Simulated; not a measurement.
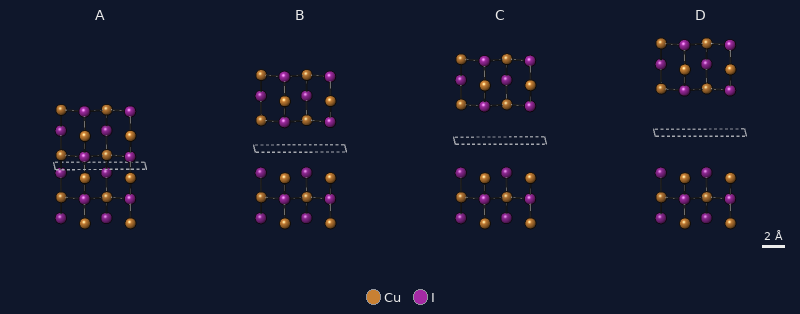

A scan of a crystal of CuI (Pc) along one coordinate. Style: ball-and-stick. Shown: the layers on both sides of the dashed plane, from the side, nearly along that plane.

Theory: DFT PBE, scalar-relativistic, plane waves, PAW. (plane-wave cutoff 420 eV; k-point mesh 5 × 6 × 3; occupations gaussian; smearing width 0.05 eV; no spin polarisation). Energies (free energies at the smearing named) are counted from the relaxed crystal.

**Which coordinate changes from frame to frame?**

The crystal is pulled apart rigidly along the normal of the (0 −1 0) plane of the conventional cell, at a cut between a plane of Cu/I below and one of Cu/I above, 2.15 Å apart. In the frames the opening is −0.30 Å (A), 3.00 Å (B), 4.50 Å (C), 6.00 Å (D). One cut stands in each cell, which starts 8.6 Å high; nothing is relaxed, and the dashed outline marks the cut. Their energies are 0.175 J/m², 0.576 J/m², 0.585 J/m², 0.587 J/m².

Timing: 11 of the runs behind this (PBE single point; inputs of 8 atoms) took 24 to 56 s of wall time each (median 41 s), on 2 threads of AMD EPYC 7B13 (Zen 3). The hosts were shared, and the program was a development build.
